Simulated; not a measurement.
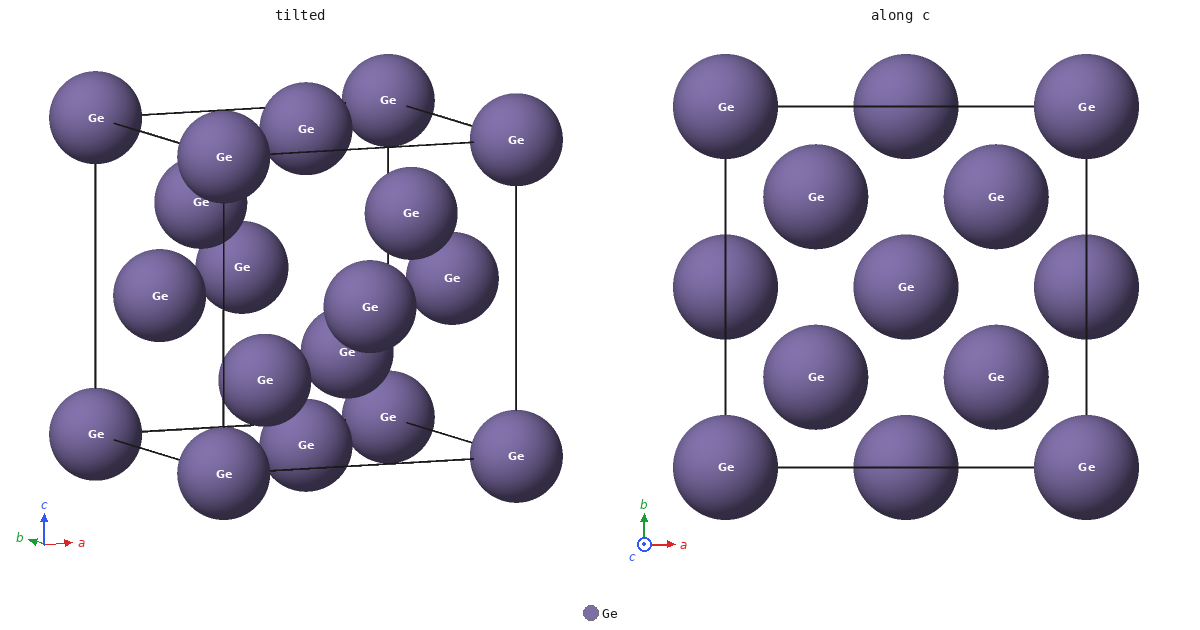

Crystal structure, spheres-only style, seen slightly off an axis and along the c axis. One conventional unit cell is outlined, and atoms on its boundary appear in each equivalent place.

How many atoms count towards one cell?

Answer. 8 (germanium), counting shared atoms by their share.

To which lattice type does it belong?

Answer. Face-centred cubic.

What space-group symmetry does the structure have?

Answer. Fd-3m (No. 227), with Ge on 8a.

Name the structure type.

Answer. Diamond.

It goes back to a structure listed in the Materials Project. It was relaxed with DFT r2SCAN, scalar-relativistic, plane waves, PAW under a constraint or pressure on the cell, so some stress remains.

At this level of theory the run's own cell isn't at rest (compressed, at 90 GPa), so its distances can differ from those at equilibrium, the more so the softer the solid.

Cost: the run behind this (2 atoms in its input) took 9.1 s of wall time on one thread of AMD EPYC 9R45 (Zen 5), with a peak memory of 0.48 GiB. The host was shared, and the program was a development build.
